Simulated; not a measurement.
# BP: what the fields show

Input file:

```
crystal:
  lattice:
    - [0.0, 2.3423764231, 2.2741518671]
    - [2.3423764231, 0.0, 2.2741518671]
    - [2.3423764231, 2.3423764231, 0.0]
  atoms:
    - { symbol: B, position: [0.0, 0.0, 0.0] }
    - { symbol: P, position: [0.75, 0.75, 0.75] }
basis:
  ecutwfc: 420
kpoints:
  mp_grid: { grid: [10, 10, 10] }
hamiltonian:
  xc: pbe
scf:
  occupations: { method: gaussian, width: 0.05 }
output:
  forces: true
  stress: true
  eigenvalues: true
  write_density: true
  write_potential: true
  elf: true
  volumetric_format: npy
```

Command:

```sh
dft run input.yaml --threads 2 --pin off --max-ram 5120MiB --backend cpu --events-out ev --progress --plain --runs-dir out
```

Below, planes, directions and counts refer to the conventional cell (a = 3.31 Å, b = 3.31 Å, c = 4.55 Å, α = 90.00°, β = 90.00°, γ = 90.00°).

Space group I-4m2; changed on purpose from its base cell (strain +0.030 along x and y, +0.000 along z, atoms carried along); computed pressure about −9 GPa in this cell.

Method: DFT PBE, scalar-relativistic, plane waves, PAW.

The density is the valence pseudo-density of a PAW calculation; it isn't the true density close to the nuclei.

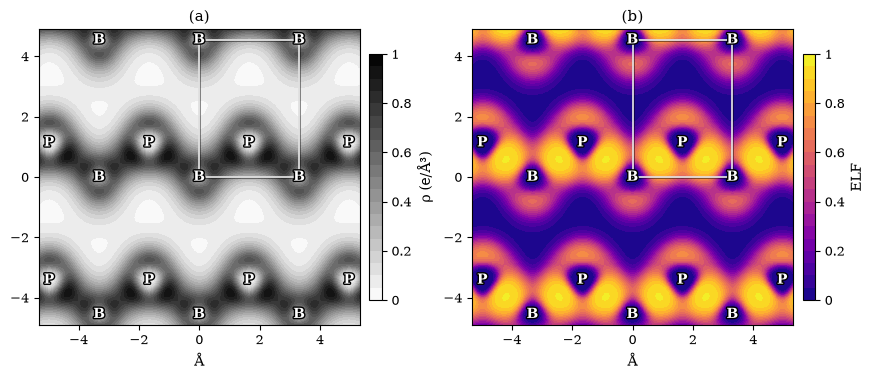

Figure 1. (a) valence charge density (pseudo); (b) ELF on the (010) plane of the conventional cell.

> Read the bonding off the picture.

Atoms in the plane: B and P. B–P (2.01 Å): the density is about 0.84 e/Å³ at the midpoint; the ELF peaks at about 0.95 between the atoms, as expected for localised, covalent bonding. Between the atoms the lowest density in this plane is 0.03 e/Å³.

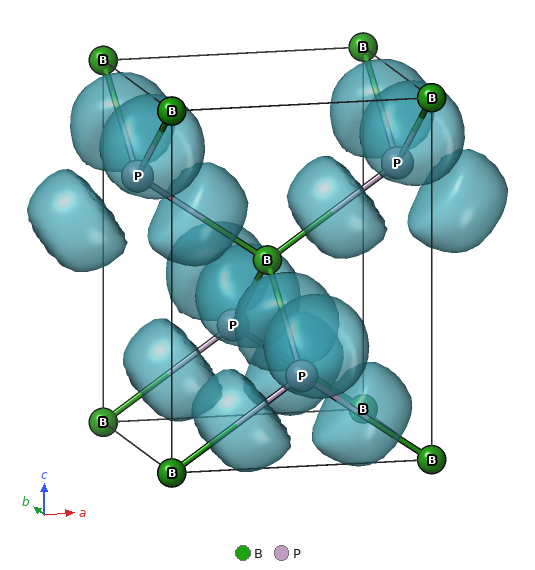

Figure 2. Isosurface of the electron localisation function at 0.75 (cyan), seen slightly off an axis. Core shells and regions of very low density are left out. Sticks mark near contacts.

> Where are the electrons localised?

The surface consists of eight regions between bonded B–P atoms (shared pairs), counted in one cell of 4 atoms. Any copies at cell faces, edges or corners count once.

> Does the calculation give a band gap?

It is gapped, with a Kohn–Sham gap of 0.90 eV on the k-point mesh, an upper bound to the gap of this method.

Run time: the PBE single point behind this (2 atoms in its input) took 2.2 s of wall time on 2 threads of Arm Neoverse V1, with a peak memory of 0.3 GiB. The host was shared, and the program was a development build.
